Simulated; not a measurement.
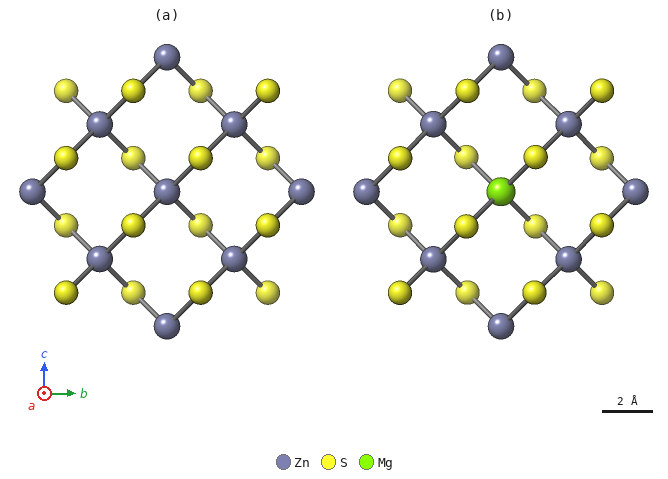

Left: perfect ZnS. Right: the same region with one point defect, after relaxing the atoms in a supercell of 32 sites. A ball-and-stick model of the atoms within 6.0 Å of one point, in a slice 5.0 Å thick across the line of sight, seen along the a axis.

These are results of DFT PBE, scalar-relativistic, plane waves, PAW, not measurements. Set-up: plane-wave cutoff 420 eV; k-point mesh 2 × 2 × 2; occupations gaussian; smearing width 0.01 eV; mesh shifted by (0.5, 0.5, 0.5); collinear spin. The cell is small and the k-mesh coarse, so the numbers are rough. A uniform background neutralises the charged cell. The axes drawn are those of the host's conventional cell.

What kind of defect was made?

Answer. A zinc atom is replaced by magnesium.

The charge state of the cell is −1.

What does the relaxation do around it?

Answer. In the host the Zn atom has 4 S at 2.36 Å; the Mg atom ends with 4 S at 2.43 Å. Of the host's atoms, a sulfur atom moves furthest from its site, by 0.07 Å.

Wall times with 32 atoms in the input, where recorded: PBE single point, 16 s; PBE relaxation, 87 s. They ran on 4 threads of Arm Neoverse V1. This isn't a like-for-like benchmark. The machines were shared with other jobs. The program was a development build.
